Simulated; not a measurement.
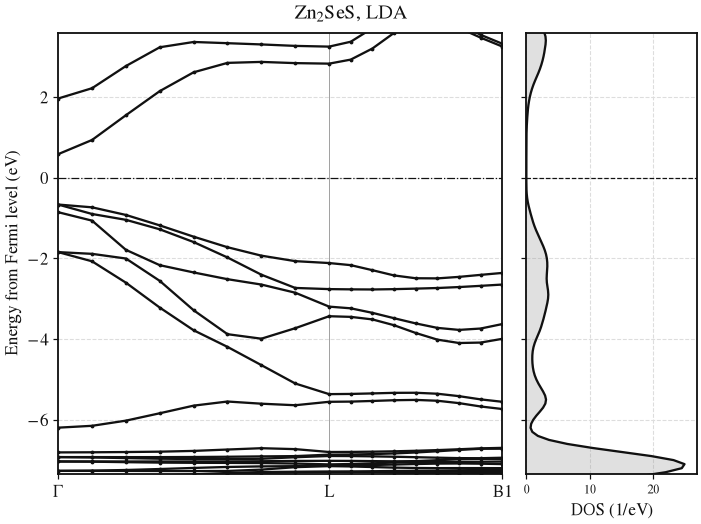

Band structure and density of states. Energies are counted from the Fermi level. The DOS curve is built from the levels of the k mesh with Gaussians 0.55 eV wide, which also blur the band edges; ripples of that width can come from the mesh.

The material is Zn₂SeS, space group R3m (No. 160), 4 atoms in the primitive cell; a = 3.907 Å, c = 19.151 Å (hexagonal axes).

LDA, all-electron LAPW, no spin polarisation, no spin-orbit coupling, 8×8×8 k mesh, Fermi-Dirac smearing of 0.05 eV.

> What does the band structure say about the gap?

The material is gapped. The gap along this path is 1.25 eV and direct: both edges lie at Γ.

> What are the direct gaps at Γ, B1 and L?

The direct gaps are 1.25 eV at Γ, 5.61 eV at B1 and 4.94 eV at L.

> How many bands meet at the valence-band top?

Two bands meet at the valence-band top at Γ: it is doubly degenerate (spin aside). The next level lies only 0.19 eV lower.

Spin-orbit coupling is left out, which matters for Se. LDA, GGA and most meta-GGA functionals understate gaps. The cell is at −4 GPa in this functional. The cell comes from a database of computed structures, and whether it is the stable form of this composition wasn't checked. In reduced coordinates of the cell that was run, L is (0.5, 0, 0) and B1 is (0.5, 0.187, −0.187).

Timing: the LDA band structure behind this (4 atoms in its input) took 86 s of wall time on 2 threads of Arm Neoverse V1, with a peak memory of 0.67 GiB. The command was `dft run input.yaml --threads 2 --pin off --max-ram 8192MiB --backend cpu --events-out ev --progress --plain --runs-dir out`. The host was shared, and the program was a development build.
